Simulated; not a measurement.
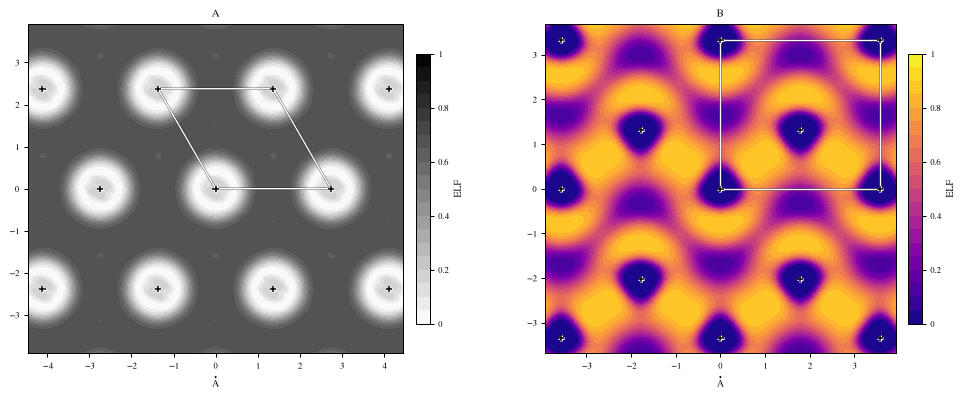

The electron localisation function of 2 systems, each on a plane through atoms (crosses mark nuclei in the plane).

All numbers below come from DFT r2SCAN, scalar-relativistic, plane waves, PAW.

System 1: Al, the (001) plane of the conventional cell. Space group P6₃/mmc; a structure from a database of computed crystals, not necessarily the ambient phase; changed on purpose from its base cell (strain -0.025 along x and y, +0.050 along z, atoms carried along).

```
CELL_PARAMETERS angstrom
2.74214 0.00000 0.00000
-1.37107 2.37477 0.00000
0.00000 0.00000 5.11019
ATOMIC_POSITIONS crystal
Al 0.66667 0.33333 0.75000
Al 0.33333 0.66667 0.25000
```

System 2: P, the (010) plane of the conventional cell. Space group Imma; a cell that goes back to a database of computed crystals (as listed there, or changed since), not necessarily the ambient phase; not relaxed (largest force 0.9 eV/Å).

Match each panel to its system.

Panel A is system 1, Al: the plane holds Al. Al–Al (2.74 Å): the ELF peaks at about 0.70 between the atoms. Panel B is system 2, P: the plane holds P. P–P (2.22 Å): the ELF peaks at about 0.90 between the atoms.

Time and hardware: of two timed runs behind this (r2SCAN single point; inputs of 2 atoms), the shorter needed 18 s of wall time and the longer 73 s, on one thread of Intel Xeon Platinum 8259CL (Skylake/Cascade Lake) or Intel Xeon at 2.5 GHz (Skylake/Cascade Lake). The hosts were shared, and the program was a development build.
